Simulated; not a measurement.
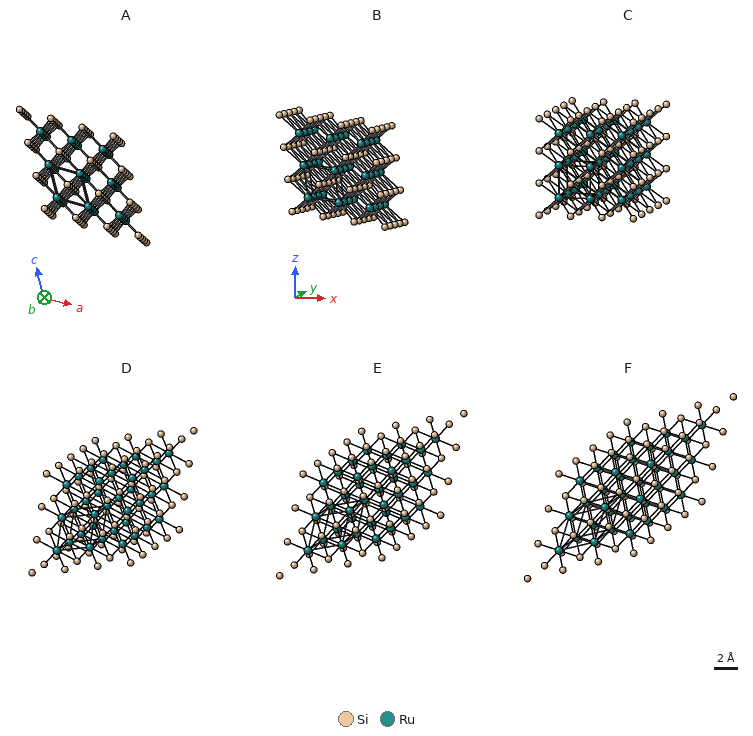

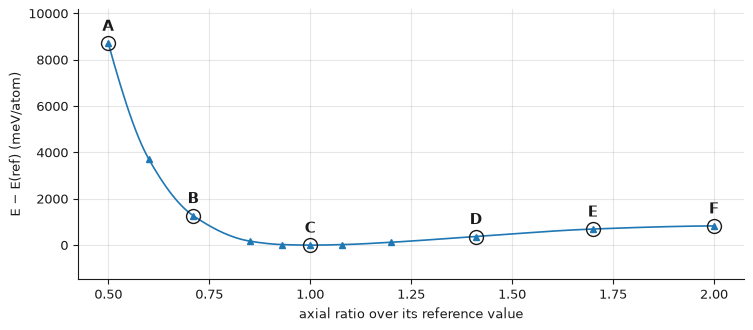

A scan of solid SiRu (Pm-3m): the ratio of the cell's length along [111] to its lengths across, counted as 1 for the reference, is changed at fixed volume (a trigonal path), with the atoms kept at their fractional coordinates. x, y and z are the Cartesian axes of the input. The lettered frames are marked on the plot. Style: ball-and-stick. Shown: the cell of the calculation, repeated 2 × 3 × 2 with one cell outlined, slightly off an axis.

These are results of DFT LDA, scalar-relativistic, plane waves, PAW, not measurements. (plane-wave cutoff 420 eV; k-point mesh 18 × 18 × 18; occupations gaussian; smearing width 0.15 eV; no spin polarisation). Energies (free energies at the smearing named) are counted from the cell as listed in its source, which wasn't relaxed.

Describe the profile.

Answer. Of the computed points the lowest is at the relative ratio 1.00, 0 meV/atom. At the ends of the scan the energy is 8715 meV/atom (0.50) and 831 meV/atom (2.00). The unrelaxed reference is under a pressure of −6.3 GPa. The distortion takes the space group from Pm-3m to R-3m, except for Fm-3m at 2.00. At the relative ratio 2.00 the cell of the drawing goes a 2.916 → 3.273 Å, b 2.916 → 3.273 Å, c 2.916 → 3.273 Å, α 90.0° → 60.0°, β 90.0° → 60.0°, γ 90.0° → 60.0°.

Timing: 11 of the runs behind this (LDA single point; inputs of 2 atoms) took 2 to 7.1 s of wall time each (median 5.9 s), on one thread (processor not recorded). The program was a development build.
